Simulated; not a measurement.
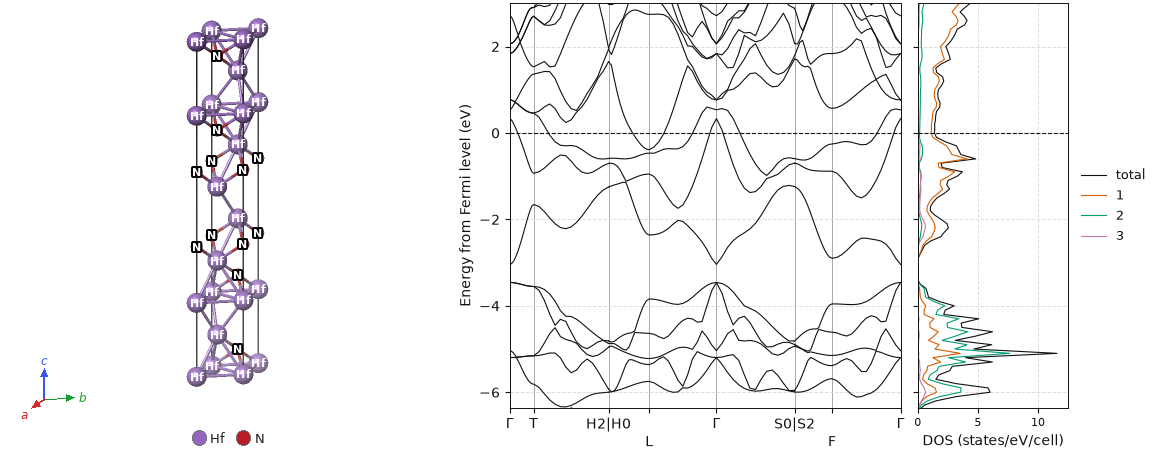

Band structure and density of states, beside the structure. Energies are counted from the Fermi level. The partial curves are projected on Löwdin-orthogonalised atomic shells.

The material is Hf₃N₂, space group R-3m, 5 atoms in the cell.

Level of theory: DFT PBEsol, scalar-relativistic, plane waves, PAW, no spin polarisation, 12×12×12 k mesh.

The numbered curves are projections. Which is which? The candidates: Hf 5d, Hf 6s, N 2p.

1 is Hf 5d; 2 is N 2p; 3 is Hf 6s.

Does this material conduct, going by its bands?

A metal: 3 bands cross the Fermi level along this path.

The cell is at −7 GPa in this functional. Spin-orbit coupling is left out, which matters for Hf.

Timing: the PBEsol single point behind this needed 3.7 min of wall time on one thread of Intel Xeon Platinum 8259CL (Skylake/Cascade Lake). Shared host; development build.
